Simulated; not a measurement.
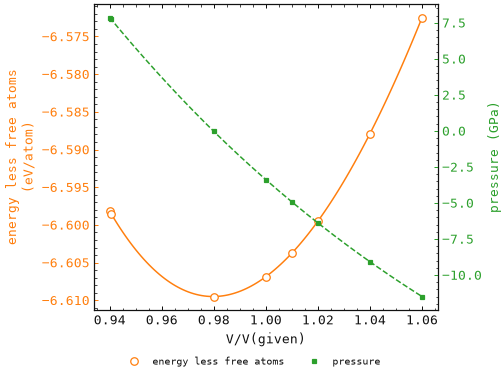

Figure. Energy less free atoms and pressure against V/V(given) for AlNi, space group Pm-3m (No. 221).

V(given) is 11.96 Å³/atom.

A third-order Birch–Murnaghan fit gives V0 = 11.71 Å³/atom, B0 = 174 GPa and B′ = 4.6. The energy less free atoms is −6.5982 eV/atom at V/V(given) 0.9400 and −6.5725 eV/atom at 1.0600; the lowest computed point is at V/V(given) 0.9800 (−6.6095 eV/atom), in a single well. The pressure falls from 7.9 GPa at V/V(given) 0.9400 to −11.5 GPa at 1.0600, and changes sign near 0.980.

Calculation: periodic Kohn-Sham DFT of a crystal at fixed atoms, scaled to the stated factor times the given cell; pressure positive in compression, energy less spherical unpolarised free atoms. Level: PBEsol, collinear spin. The state reached is without moments.

```tsv
setting	value
method	all-electron LAPW
relativity	scalar
k mesh	13×13×13
occupations	Fermi–Dirac
smearing width	0.05 eV
basis error target	0.5 (meV/atom)
nucleus	Gaussian
```

Cell as given: a = 2.881 Å, b = 2.881 Å, c = 2.881 Å, α = 90.00°, β = 90.00°, γ = 90.00°; 2 atoms.

Limits of the calculation: the moment on Ni can depend on the start.

Time and hardware: 8 timed runs behind this (inputs of 2 atoms) took 31 to 51 s of wall time each (median 34 s), on one thread of Arm Neoverse V2. Launch command: `dft run input.yaml --threads 1 --pin off --max-ram 3072MiB --backend cpu --events-out ev --progress --plain --runs-dir out`. The hosts were shared, and the program was a development build.
